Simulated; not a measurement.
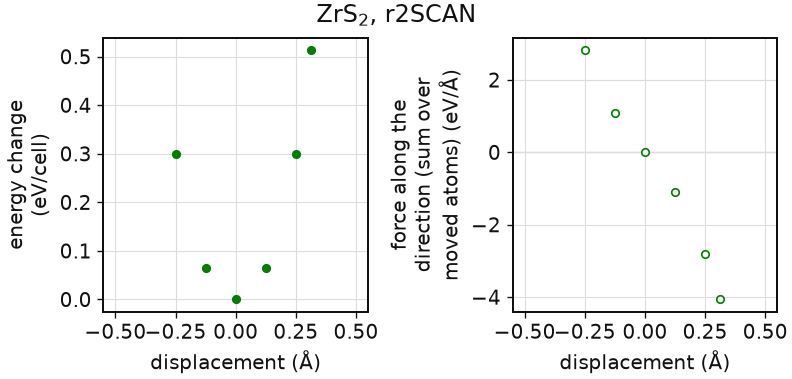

Plotted: energy change and force along the direction (sum over moved atoms) against displacement for ZrS₂, space group P-3m1 (No. 164).

The given structure:
```
CELL_PARAMETERS angstrom
3.63000 0.00000 0.00000
-1.81500 3.14367 0.00000
0.00000 0.00000 5.85000
ATOMIC_POSITIONS crystal
Zr 0.00000 0.00000 0.00000
S 0.33333 0.66667 0.24920
S 0.66667 0.33333 0.75080
```

Computed with an electronic-structure code: all atoms of one element of a crystal moved along a line, all else fixed, by plane-wave density functional theory with PAW datasets, free energies less that of the undisturbed cell; scalar-relativistic. Level: r2SCAN, no spin polarisation.

- wave cutoff: 500 eV
- k mesh: 12×12×6
- occupations: Gaussian
- smearing width: 0.05 eV
- k shift: (0, 0, 0) (mesh steps)
- start: as given
- moved element: S
- direction: (0, −0.8209, −0.571) (Cartesian unit vector)

The points at displacement −0.375, −0.125, 0.25 and 0.5 follow from computed ones by symmetry.

The points at displacement −0.5000 Å, −0.3750 Å, 0.3750 Å, 0.4375 Å and 0.5000 Å are left out of the plot. What values does the calculation give there?

| displacement (Å) | energy change (eV/cell) | force along the direction (sum over moved atoms) (eV/Å) |
| --- | --- | --- |
| −0.5000 | 1.78 | 10.1 |
| −0.3750 | 0.81 | 5.6 |
| 0.3750 | 0.81 | −5.6 |
| 0.4375 | 1.23 | −7.6 |
| 0.5000 | 1.78 | −10.1 |

Limits of the calculation: reference crystal is not relaxed.

Time and hardware: 7 of the runs behind this (r2SCAN single point; inputs of 3 atoms) needed 32 s to 2.2 min of wall time each (median 97 s), on one thread of Intel Xeon at 2.5 GHz (Skylake/Cascade Lake). Launch command: `dft run input.yaml --threads 1 --pin off --max-ram 2560MiB --backend cpu --events-out ev --progress --plain --runs-dir out`. The hosts were shared, so the times are rough. The program was a development build.
